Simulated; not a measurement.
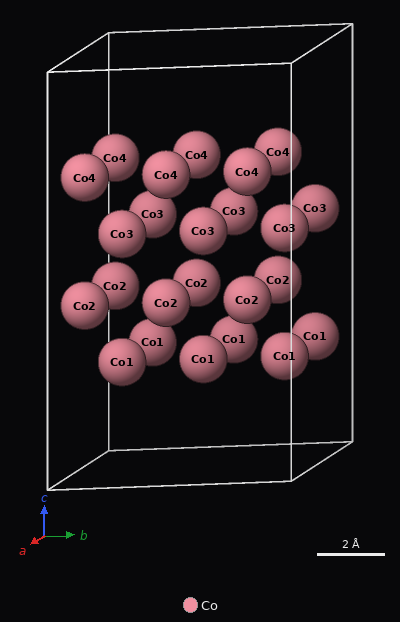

*The starting structure (spheres-only view of the 2 × 3 repeat of the cell, with the vacuum cut short, seen slightly off an axis; atoms are numbered from 1 in the order of the input). An atom can appear more than once, as a periodic image.*

# Run report: Co, geometry relaxation (part 1 of 3)

The run: geometry relaxation of Co (slab, 4 atoms in the cell). Method and program: DFT PBEsol, scalar-relativistic, plane waves, PAW, spin-polarised.

The structure derives from a Materials Project entry. The input holds or restrains some coordinates. It belongs to a series of runs on one base structure; here: clean slab, lower half held. Figures and captions count atoms from 1; the log counts them from 0 in places.

Input file:
```yaml
crystal:
  lattice:
    - [2.4564188984, 0.0, 0.0]
    - [-1.2282094492, 2.1273211683, 0.0]
    - [0.0, 0.0, 22.954261158]
  atoms:
    - { symbol: Co, position: [0.3333333333, 0.6666666667, 0.370301616], spin: 1.8 }
    - { symbol: Co, position: [0.6666666667, 0.3333333333, 0.4567687884], spin: 1.8 }
    - { symbol: Co, position: [0.3333333333, 0.6666666667, 0.5432312116], spin: 1.8 }
    - { symbol: Co, position: [0.6666666667, 0.3333333333, 0.629698384], spin: 1.8 }
basis:
  ecutwfc: 420
kpoints:
  mp_grid: { grid: [12, 12, 1] }
hamiltonian:
  xc: pbesol
scf:
  occupations: { method: gaussian, width: 0.1 }
output:
  forces: true
  eigenvalues: true
  populations: true
  write_density: true
  write_potential: true
  elf: true
  volumetric_format: npy
magnetization:
  spin_polarized: true
relax:
  adjacent_minimum: "off"
  f_tol: 0.03
  max_steps: 70
  constraints: [{ sites: [0, 1] }]
efield:
  axis: 3
  dipole_correction: true
  ramp_width: 0.04
```

Command:
```bash
dft run input.yaml --threads 2 --pin off --max-ram 5120MiB --backend cpu --events-out ev --progress --plain --runs-dir out
```

What the program printed:
```
Engine: dft, x86_64-unknown-linux-gnu
Pseudopotentials: kind: paw
Pseudopotential: Co, paw, valence charge 17, recommended cutoff 420 eV (normal), Co.paw
Functional definition: PBEsol
  exchange = pbesol_x
  correlation = pbesol_c
Crystal: 4 atoms, lattice volume = 119.950 Å³
Basis set: ecut = 420 eV, 2255 PW (Γ), exchange–correlation on 36×36×320 points (8 copies of the dense FFT grid, shifted against one another)
Bands: 46, of which v1, the nominal top of the filled ones, is band 34 counted from 1 (33 counted from 0)
Symmetry: 6 space group operations
k-points: 19 of 144 (time reversal used)
Non-local potential: Co, projectors of the file, l = 0: 3, l = 1: 2, l = 2: 3, l = 3: 1
PAW form: soft (Blöchl's): semilocal exchange-correlation on the pseudo side does not see the compensation charge
PAW frozen core: Co, regenerated for the run's functional, and the local potential with it (the file was generated under x = pbe(κ = 0.804, μ = 0.2195149727645171), c = pbe(β = 0.06672455060314922))
PAW one-centre angular grid: Co, 590 points (default); XC on 64 Gauss nodes
Initial density: superposition of atomic densities (neutral atoms: chi_scale 0, normalization atom)
Starting moments: Σ|m| = 7.2 μB on 4 of 4 sites
Initial wavefunctions: pseudopotential atomic-orbital guess
Functional: x = pbesol(κ = 0.804, μ = 0.12345679012345678), c = pbesol(β = 0.046)
SCF iter   1: F=—  HF=-20369.082242 eV  |F-HF|=—  |Δ(HF+E_count)|=         —  Δρ=5.77e-2 (↑1.98e-2 ↓5.77e-2)  dr2=6.99e0  dr2_m=4.88e-1  M=6.935 μB ∫|m|=7.160 μB  β_m=1.00  ethr=3.10e-3  p=0.000 e·Å  D=8.65e-14 V/Å  ΔV_dip=-0.00 eV  dr2_dipole=2.19e-7  V_vac-E_F(+/−)=7.64/7.64 eV  ⟨swp⟩=11.8  Hψ=9702  notcnv=0  defer=20
Mixer restart at iter 1: flushing history
efield: sawtooth ramp at fractional position 0.9800 (placed from the atoms, in the widest stretch of the axis that holds none; the zero of the levels goes with the place), width 0.0400; the density the first Hamiltonian is built on has a dipole p = 0.000 e·Å; the dipole correction subtracts the counter field D = 8.65e-14 V/Å, which shifts the + side's vacuum level by -0.00 eV against the − side's; the planar-averaged density in the ramp window peaks in size at 1.2e-5 e/Å³
preconditioner: auto → LDOS  [metal: Δε(μ)=0.030 eV  Ē_g=7.926 eV  σ=0.100 eV  W_gap=0.17  n_scr=18 (ndim 8)  ℏωp=20.3 eV  f_vac=0.587  D(μ)=2.90/eV (n_scr^D=14)]
spin=Collinear: LDOS preconditioning applied to the charge; magnetization (m = ρ↑ − ρ↓) channel mixes plain (no charge-response kernel on spin).
SCF iter   2: F=—  HF=-20367.431342 eV  |F-HF|=—  |Δ(HF+E_count)|=    1.65e0  Δρ=1.44e-2 (↑1.44e-2 ↓7.15e-3)  dr2=4.58e-1  dr2_m=7.00e-2  M=6.944 μB ∫|m|=7.408 μB  β_m=0.32  ethr=3.10e-3  p=-0.000 e·Å  D=-7.13e-5 V/Å  ΔV_dip=0.00 eV  dr2_dipole=8.36e-7  V_vac-E_F(+/−)=6.67/6.67 eV  ⟨swp⟩=3.1  Hψ=3798  notcnv=0  defer=153
density mixer auto → msr1: a metal under ldos (density of states about μ 3.02 of a free-electron gas's, 18 screened modes)
SCF iter   3: F=—  HF=-20368.704945 eV  |F-HF|=—  |Δ(HF+E_count)|=    1.27e0  Δρ=6.70e-3 (↑6.70e-3 ↓5.76e-3)  dr2=1.05e-1  dr2_m=2.87e-2  M=6.939 μB ∫|m|=7.407 μB  β_m=0.50  ethr=6.74e-4  p=-0.000 e·Å  D=-5.26e-5 V/Å  ΔV_dip=0.00 eV  dr2_dipole=9.52e-8  V_vac-E_F(+/−)=6.10/6.10 eV  ⟨swp⟩=2.8  Hψ=3207  notcnv=0  defer=158
SCF iter   4: F=—  HF=-20370.020584 eV  |F-HF|=—  |Δ(HF+E_count)|=         —  Δρ=3.80e-3 (↑3.80e-3 ↓2.98e-3)  dr2=4.44e-2  dr2_m=1.35e-3  M=6.886 μB ∫|m|=7.395 μB  β_m=0.50  ethr=1.55e-4  p=-0.000 e·Å  D=-5.16e-6 V/Å  ΔV_dip=0.00 eV  dr2_dipole=1.56e-8  V_vac-E_F(+/−)=5.45/5.45 eV  ⟨swp⟩=3.1  Hψ=3549  notcnv=0  defer=158
SCF iter   5: F=—  HF=-20370.209280 eV  |F-HF|=—  |Δ(HF+E_count)|=   1.89e-1  Δρ=2.78e-3 (↑1.95e-3 ↓2.78e-3)  dr2=1.73e-2  dr2_m=1.00e-3  M=6.825 μB ∫|m|=7.342 μB  β_m=0.75  ethr=6.53e-5  p=-0.000 e·Å  D=-2.32e-6 V/Å  ΔV_dip=0.00 eV  dr2_dipole=2.81e-8  V_vac-E_F(+/−)=5.32/5.32 eV  ⟨swp⟩=2.2  Hψ=3061  notcnv=0  defer=159
SCF iter   6: F=—  HF=-20370.281479 eV  |F-HF|=—  |Δ(HF+E_count)|=   7.22e-2  Δρ=1.76e-3 (↑1.05e-3 ↓1.76e-3)  dr2=4.77e-3  dr2_m=7.65e-4  M=6.750 μB ∫|m|=7.290 μB  β_m=0.87  ethr=2.55e-5  p=0.000 e·Å  D=1.72e-5 V/Å  ΔV_dip=-0.00 eV  dr2_dipole=2.76e-7  V_vac-E_F(+/−)=5.20/5.20 eV  ⟨swp⟩=2.6  Hψ=3408  notcnv=0  defer=160
SCF iter   7: F=—  HF=-20370.287723 eV  |F-HF|=—  |Δ(HF+E_count)|=   6.24e-3  Δρ=1.28e-3 (↑1.28e-3 ↓1.21e-3)  dr2=5.44e-3  dr2_m=7.61e-5  M=6.719 μB ∫|m|=7.274 μB  β_m=0.68  ethr=7.01e-6  p=-0.000 e·Å  D=-4.01e-5 V/Å  ΔV_dip=0.00 eV  dr2_dipole=2.08e-6  V_vac-E_F(+/−)=5.18/5.18 eV  ⟨swp⟩=2.7  Hψ=3434  notcnv=0  defer=161
SCF iter   8: F=—  HF=-20370.286777 eV  |F-HF|=—  |Δ(HF+E_count)|=   9.46e-4  Δρ=2.09e-4 (↑1.47e-4 ↓2.09e-4)  dr2=5.40e-5  dr2_m=1.60e-5  M=6.716 μB ∫|m|=7.272 μB  β_m=0.67  ethr=7.01e-6  p=0.000 e·Å  D=1.06e-5 V/Å  ΔV_dip=-0.00 eV  dr2_dipole=1.82e-7  V_vac-E_F(+/−)=5.16/5.16 eV  ⟨swp⟩=2.6  Hψ=3084  notcnv=0  defer=162
SCF iter   9: F=—  HF=-20370.286838 eV  |F-HF|=—  |Δ(HF+E_count)|=   6.06e-5  Δρ=5.61e-5 (↑5.61e-5 ↓5.50e-5)  dr2=7.29e-6  dr2_m=2.78e-6  M=6.713 μB ∫|m|=7.272 μB  β_m=0.70  ethr=7.94e-8  p=-0.000 e·Å  D=-7.37e-6 V/Å  ΔV_dip=0.00 eV  dr2_dipole=1.68e-8  V_vac-E_F(+/−)=5.16/5.16 eV  ⟨swp⟩=3.1  Hψ=3230  notcnv=0  defer=162
SCF iter  10: F=-20370.286847 eV  HF=-20370.286855 eV  |F-HF|=7.76e-6  |Δ(HF+E_count)|=   1.73e-5  Δρ=6.34e-5 (↑3.04e-5 ↓6.34e-5)  dr2=8.94e-6  dr2_m=5.68e-7  M=6.711 μB ∫|m|=7.272 μB  ethr=1.07e-8  p=0.000 e·Å  D=8.82e-6 V/Å  ΔV_dip=-0.00 eV  dr2_dipole=4.89e-7  V_vac-E_F(+/−)=5.15/5.15 eV  ⟨swp⟩=20.4  Hψ=18242  notcnv=0
SCF 1 converged in 10 iterations: F = -20370.286847 eV  dr2 = 8.94e-6
  greatest PAW one-centre occupation: 1.002 electrons in one spin orbital (limit 2), on the Co atom at site 3 (counted from 0), in its partial waves of l = 1
relax step   1: F+E_penalty+E_count = -20370.28684714 eV  Δ(F+E_penalty+E_count) = +0.000e0 eV  max|allowed force component| = 6.150e-1 eV/Å  Δτ_max = 0.0000 Å  (10 SCF iters, dr2 threshold 2.25e-5 eV, accepted)
Initial density: handed on by an earlier stage of this run
Starting moments: Σ|m| = 7.2 μB on 4 of 4 sites; this step starts from the density that it was given
Initial wavefunctions: those handed on with the density
iter 1 solved again at ethr=6.23e-6 eV; its pass at ethr=3.10e-3 eV (dr2=4.24e-3 eV) is discarded
SCF iter   1: F=—  HF=-20370.298060 eV  |F-HF|=—  |Δ(HF+E_count)|=         —  Δρ=1.33e-3 (↑9.86e-4 ↓1.33e-3)  dr2=3.86e-3  dr2_m=1.03e-3  M=6.721 μB ∫|m|=7.276 μB  β_m=1.00  ethr=6.23e-6  p=0.000 e·Å  D=7.24e-6 V/Å  ΔV_dip=-0.00 eV  dr2_dipole=2.35e-4  V_vac-E_F(+/−)=5.15/5.15 eV  ⟨swp⟩=2.4  Hψ=5209  notcnv=0  defer=167
efield: sawtooth ramp at fractional position 0.9800 (handed on by an earlier solve), width 0.0400; the density the first Hamiltonian is built on has a dipole p = 0.000 e·Å; the dipole correction subtracts the counter field D = 7.24e-6 V/Å, which shifts the + side's vacuum level by -0.00 eV against the − side's; the planar-averaged density in the ramp window peaks in size at 7.4e-6 e/Å³
preconditioner: auto → LDOS  [metal: Δε(μ)=0.013 eV  Ē_g=7.574 eV  σ=0.100 eV  W_gap=0.07  n_scr=12 (ndim 8)  ℏωp=20.3 eV  f_vac=0.596  D(μ)=3.81/eV (n_scr^D=16)]
spin=Collinear: LDOS preconditioning applied to the charge; magnetization (m = ρ↑ − ρ↓) channel mixes plain (no charge-response kernel on spin).
SCF iter   2: F=—  HF=-20370.297324 eV  |F-HF|=—  |Δ(HF+E_count)|=   7.36e-4  Δρ=2.85e-4 (↑2.47e-4 ↓2.85e-4)  dr2=8.56e-4  dr2_m=3.71e-6  M=6.721 μB ∫|m|=7.276 μB  β_m=0.32  ethr=5.68e-6  p=0.000 e·Å  D=5.77e-4 V/Å  ΔV_dip=-0.01 eV  dr2_dipole=3.07e-4  V_vac-E_F(+/−)=5.14/5.15 eV  ⟨swp⟩=2.0  Hψ=2306  notcnv=0  defer=167
density mixer auto → msr1: a metal under ldos (density of states about μ 2.82 of a free-electron gas's, 18 screened modes)
SCF iter   3: F=—  HF=-20370.297328 eV  |F-HF|=—  |Δ(HF+E_count)|=   3.29e-6  Δρ=2.35e-4 (↑2.35e-4 ↓1.42e-4)  dr2=2.96e-4  dr2_m=1.10e-5  M=6.720 μB ∫|m|=7.276 μB  β_m=0.45  ethr=1.26e-6  p=0.001 e·Å  D=8.53e-4 V/Å  ΔV_dip=-0.02 eV  dr2_dipole=9.26e-5  V_vac-E_F(+/−)=5.13/5.15 eV  ⟨swp⟩=1.9  Hψ=2125  notcnv=0  defer=167
SCF iter   4: F=—  HF=-20370.297382 eV  |F-HF|=—  |Δ(HF+E_count)|=   5.46e-5  Δρ=1.20e-4 (↑1.19e-4 ↓1.20e-4)  dr2=1.67e-4  dr2_m=1.13e-5  M=6.719 μB ∫|m|=7.275 μB  β_m=0.54  ethr=4.35e-7  p=0.001 e·Å  D=7.78e-4 V/Å  ΔV_dip=-0.02 eV  dr2_dipole=6.17e-5  V_vac-E_F(+/−)=5.14/5.15 eV  ⟨swp⟩=1.8  Hψ=2147  notcnv=0  defer=167
SCF iter   5: F=—  HF=-20370.297413 eV  |F-HF|=—  |Δ(HF+E_count)|=   3.03e-5  Δρ=1.29e-4 (↑1.29e-4 ↓8.98e-5)  dr2=2.27e-6  dr2_m=1.25e-5  M=6.718 μB ∫|m|=7.275 μB  β_m=0.77  ethr=2.45e-7  p=0.001 e·Å  D=8.31e-4 V/Å  ΔV_dip=-0.02 eV  dr2_dipole=1.77e-8  V_vac-E_F(+/−)=5.14/5.16 eV  ⟨swp⟩=2.4  Hψ=2491  notcnv=0  defer=167
SCF iter   6: F=—  HF=-20370.297425 eV  |F-HF|=—  |Δ(HF+E_count)|=   1.22e-5  Δρ=8.27e-5 (↑8.27e-5 ↓3.48e-5)  dr2=1.03e-5  dr2_m=1.02e-6  M=6.717 μB ∫|m|=7.274 μB  β_m=0.67  ethr=3.33e-9  p=0.001 e·Å  D=8.68e-4 V/Å  ΔV_dip=-0.02 eV  dr2_dipole=4.44e-8  V_vac-E_F(+/−)=5.14/5.16 eV  ⟨swp⟩=3.0  Hψ=3768  notcnv=0  defer=167
SCF iter   7: F=—  HF=-20370.297423 eV  |F-HF|=—  |Δ(HF+E_count)|=   2.35e-6  Δρ=8.68e-5 (↑3.21e-5 ↓8.68e-5)  dr2=3.10e-5  dr2_m=1.12e-6  M=6.717 μB ∫|m|=7.274 μB  β_m=0.60  ethr=3.33e-9  p=0.001 e·Å  D=8.62e-4 V/Å  ΔV_dip=-0.02 eV  dr2_dipole=4.51e-6  V_vac-E_F(+/−)=5.14/5.16 eV  ⟨swp⟩=2.8  Hψ=3093  notcnv=0  defer=167
SCF iter   8: F=-20370.297412 eV  HF=-20370.297422 eV  |F-HF|=9.72e-6  |Δ(HF+E_count)|=   4.02e-7  Δρ=4.61e-5 (↑1.11e-5 ↓4.61e-5)  dr2=8.80e-6  dr2_m=3.63e-7  M=6.717 μB ∫|m|=7.274 μB  ethr=3.33e-9  p=0.001 e·Å  D=8.50e-4 V/Å  ΔV_dip=-0.02 eV  dr2_dipole=1.39e-6  V_vac-E_F(+/−)=5.14/5.16 eV  ⟨swp⟩=17.5  Hψ=15855  notcnv=0
SCF 2 converged in 8 iterations: F = -20370.297412 eV  dr2 = 8.80e-6
relax step   2: F+E_penalty+E_count = -20370.29741244 eV  Δ(F+E_penalty+E_count) = -1.057e-2 eV  max|allowed force component| = 4.139e-1 eV/Å  Δτ_max = 0.0138 Å  (8 SCF iters, dr2 threshold 2.36e-5 eV, accepted)
SCF iter   1: F=—  HF=-20370.307317 eV  |F-HF|=—  |Δ(HF+E_count)|=         —  Δρ=2.70e-3 (↑1.99e-3 ↓2.70e-3)  dr2=1.63e-2  dr2_m=5.02e-3  M=6.735 μB ∫|m|=7.281 μB  β_m=1.00  ethr=2.42e-4  p=0.001 e·Å  D=8.47e-4 V/Å  ΔV_dip=-0.02 eV  dr2_dipole=1.48e-4  V_vac-E_F(+/−)=5.13/5.15 eV  ⟨swp⟩=4.1  Hψ=3753  notcnv=0  defer=167
efield: sawtooth ramp at fractional position 0.9800 (handed on by an earlier solve), width 0.0400; the density the first Hamiltonian is built on has a dipole p = 0.001 e·Å; the dipole correction subtracts the counter field D = 8.47e-4 V/Å, which shifts the + side's vacuum level by -0.02 eV against the − side's; the planar-averaged density in the ramp window peaks in size at 1.1e-5 e/Å³
preconditioner: auto → LDOS  [metal: Δε(μ)=0.030 eV  Ē_g=7.590 eV  σ=0.100 eV  W_gap=0.17  n_scr=18 (ndim 8)  ℏωp=20.3 eV  f_vac=0.598  D(μ)=3.49/eV (n_scr^D=16)]
spin=Collinear: LDOS preconditioning applied to the charge; magnetization (m = ρ↑ − ρ↓) channel mixes plain (no charge-response kernel on spin).
SCF iter   2: F=—  HF=-20370.304757 eV  |F-HF|=—  |Δ(HF+E_count)|=   2.56e-3  Δρ=6.36e-4 (↑5.51e-4 ↓6.36e-4)  dr2=1.52e-3  dr2_m=7.96e-6  M=6.734 μB ∫|m|=7.281 μB  β_m=0.32  ethr=2.39e-5  p=0.001 e·Å  D=1.71e-3 V/Å  ΔV_dip=-0.04 eV  dr2_dipole=1.06e-5  V_vac-E_F(+/−)=5.12/5.16 eV  ⟨swp⟩=2.0  Hψ=2663  notcnv=0  defer=166
density mixer auto → msr1: a metal under ldos (density of states about μ 2.79 of a free-electron gas's, 18 screened modes)
SCF iter   3: F=—  HF=-20370.304827 eV  |F-HF|=—  |Δ(HF+E_count)|=   6.96e-5  Δρ=4.37e-4 (↑4.37e-4 ↓2.55e-4)  dr2=2.11e-4  dr2_m=5.07e-5  M=6.733 μB ∫|m|=7.281 μB  β_m=0.48  ethr=2.24e-6  p=0.001 e·Å  D=2.07e-3 V/Å  ΔV_dip=-0.05 eV  dr2_dipole=3.09e-6  V_vac-E_F(+/−)=5.11/5.16 eV  ⟨swp⟩=2.1  Hψ=2482  notcnv=0  defer=166
SCF iter   4: F=—  HF=-20370.305108 eV  |F-HF|=—  |Δ(HF+E_count)|=   2.81e-4  Δρ=1.59e-4 (↑1.31e-4 ↓1.59e-4)  dr2=1.01e-4  dr2_m=6.85e-6  M=6.733 μB ∫|m|=7.281 μB  β_m=0.50  ethr=3.10e-7  p=0.001 e·Å  D=2.05e-3 V/Å  ΔV_dip=-0.05 eV  dr2_dipole=2.40e-5  V_vac-E_F(+/−)=5.12/5.16 eV  ⟨swp⟩=2.1  Hψ=3058  notcnv=0  defer=166
SCF iter   5: F=—  HF=-20370.305156 eV  |F-HF|=—  |Δ(HF+E_count)|=   4.87e-5  Δρ=1.12e-4 (↑8.09e-5 ↓1.12e-4)  dr2=5.79e-6  dr2_m=7.97e-6  M=6.732 μB ∫|m|=7.281 μB  β_m=0.75  ethr=1.49e-7  p=0.001 e·Å  D=2.18e-3 V/Å  ΔV_dip=-0.05 eV  dr2_dipole=6.22e-7  V_vac-E_F(+/−)=5.12/5.17 eV  ⟨swp⟩=2.1  Hψ=2411  notcnv=0  defer=166
SCF iter   6: F=—  HF=-20370.305179 eV  |F-HF|=—  |Δ(HF+E_count)|=   2.26e-5  Δρ=1.06e-4 (↑6.41e-5 ↓1.06e-4)  dr2=1.26e-5  dr2_m=3.93e-6  M=6.733 μB ∫|m|=7.281 μB  β_m=0.87  ethr=8.52e-9  p=0.001 e·Å  D=2.22e-3 V/Å  ΔV_dip=-0.05 eV  dr2_dipole=6.09e-8  V_vac-E_F(+/−)=5.11/5.17 eV  ⟨swp⟩=3.0  Hψ=3613  notcnv=0  defer=166
SCF iter   7: F=—  HF=-20370.305182 eV  |F-HF|=—  |Δ(HF+E_count)|=   3.33e-6  Δρ=8.12e-5 (↑7.91e-5 ↓8.12e-5)  dr2=1.71e-5  dr2_m=2.40e-7  M=6.732 μB ∫|m|=7.280 μB  β_m=0.71  ethr=8.52e-9  p=0.002 e·Å  D=2.32e-3 V/Å  ΔV_dip=-0.05 eV  dr2_dipole=3.08e-7  V_vac-E_F(+/−)=5.11/5.17 eV  ⟨swp⟩=3.0  Hψ=3365  notcnv=0  defer=166
SCF iter   8: F=-20370.305174 eV  HF=-20370.305178 eV  |F-HF|=4.83e-6  |Δ(HF+E_count)|=   3.83e-6  Δρ=4.28e-5 (↑2.00e-5 ↓4.28e-5)  dr2=4.81e-6  dr2_m=1.89e-7  M=6.732 μB ∫|m|=7.281 μB  ethr=8.52e-9  p=0.002 e·Å  D=2.35e-3 V/Å  ΔV_dip=-0.05 eV  dr2_dipole=4.66e-7  V_vac-E_F(+/−)=5.11/5.17 eV  ⟨swp⟩=18.5  Hψ=17390  notcnv=0
SCF 3 converged in 8 iterations: F = -20370.305174 eV  dr2 = 4.81e-6
relax step   3: F+E_penalty+E_count = -20370.30517357 eV  Δ(F+E_penalty+E_count) = -7.761e-3 eV  max|allowed force component| = 3.659e-2 eV/Å  Δτ_max = 0.0348 Å  (8 SCF iters, dr2 threshold 1.07e-5 eV, accepted)
```

Timing: a run of the PBEsol relaxation behind this (4 atoms in its input) needed 1.8 min on 2 threads of Intel Xeon at 2.5 GHz (Skylake/Cascade Lake), with a peak memory of 0.51 GiB. The host was shared, so the time is rough. The program was a development build.
